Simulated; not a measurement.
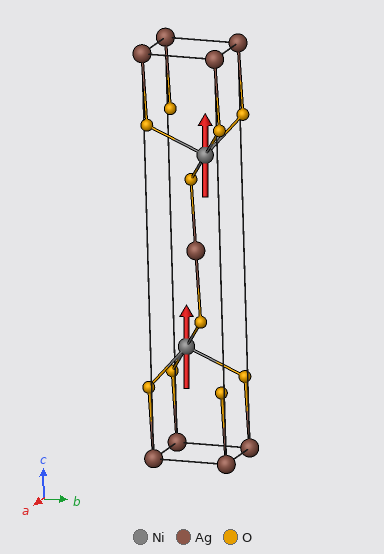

We look at a ball-and-stick model of the crystal slightly off an axis. Atoms at the boundary of the cell (the run's own, in a reduced setting) (the box) are drawn once for each face, edge or corner they touch. Arrows are the site magnetic moments above 0.25 μB (those induced on non-metal atoms are left out); longer means larger, and red and blue are up and down (without spin-orbit coupling the axis itself is arbitrary).

This is the lowest state found for NiAgO2. All computed values are from DFT, PAW plane waves, r2SCAN. Settings: a 500 eV plane-wave basis, k-points about 0.35 Å⁻¹ apart, tetrahedron occupations, collinear spins.

Which kind of magnetic order is this?

Ferromagnetic (within this cell). Site moments: 2 Ni +1.0 μB. The net spin moment of the whole cell is 2.0 μB.

Shown is a structure as deposited in the Crystallography Open Database, scaled to 104.2 % of the listed volume, as it stood before any relaxation. An electronic-structure calculation with the program was run on it.

Cost: the run behind this (8 atoms in its input) needed 3.6 min on 2 threads (processor not recorded). The program was a development build.
